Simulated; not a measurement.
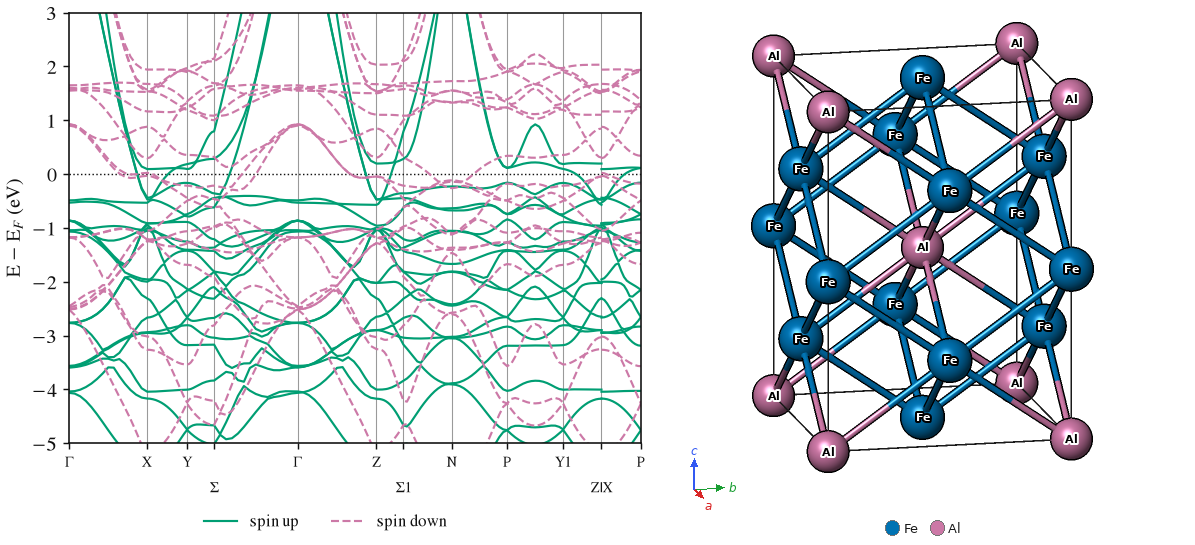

Band structure, beside the structure. Energies are counted from the Fermi level.

Structure: Fe₃Al, space group I4/mmm (No. 139), 4 atoms in the primitive cell; a = 4.083 Å, c = 5.717 Å (tetragonal axes).

Computed with an electronic-structure code: PBEsol, built-in PAW, collinear spin, ferromagnetic start, no spin-orbit coupling, 7×7×7 k mesh, 420 eV cutoff, Fermi-Dirac smearing of 0.05 eV.

Metal, semiconductor or insulator?

A metal: bands cross the Fermi level along this path.

Which levels at P lie nearest to the Fermi level?

At P the nearest levels lie 0.16 eV below and 0.11 eV above the Fermi level.

The run ends ferromagnetic, with 5.95 μB a cell. The magnetic state is the one that this start led to; another may lie lower. The PAW data sets were made with another functional. The cell is under a strain of −1 % (uniaxial). The cell is at −9 GPa in this functional. The cell comes from a database of computed structures, and whether it is the stable form of this composition wasn't checked. Bands are joined in order of energy, so crossings between the computed points show as kinks or gaps. In reduced coordinates of the cell that was run, X is (0, 0.5, 0.5), Y is (0.255, 0.5, 0.755), Σ is (0.378, 0.378, 0.755), Z is (−0.5, −0.5, 0), Σ1 is (−0.378, −0.378, 0.245), N is (0, 0, 0.5), P is (−0.25, 0.25, 0.5) and Y1 is (−0.5, −0.255, 0.245).

Run time: a run of the PBEsol band structure behind this (4 atoms in its input) took 55 s on one thread of Intel Xeon at 2.3 GHz, with a peak memory of 0.52 GiB. Launch command: `dft run input.yaml --threads 1 --pin off --max-ram 3584MiB --backend cpu --events-out ev --progress --plain --runs-dir out`. The host was shared with other jobs. The program was a development build.
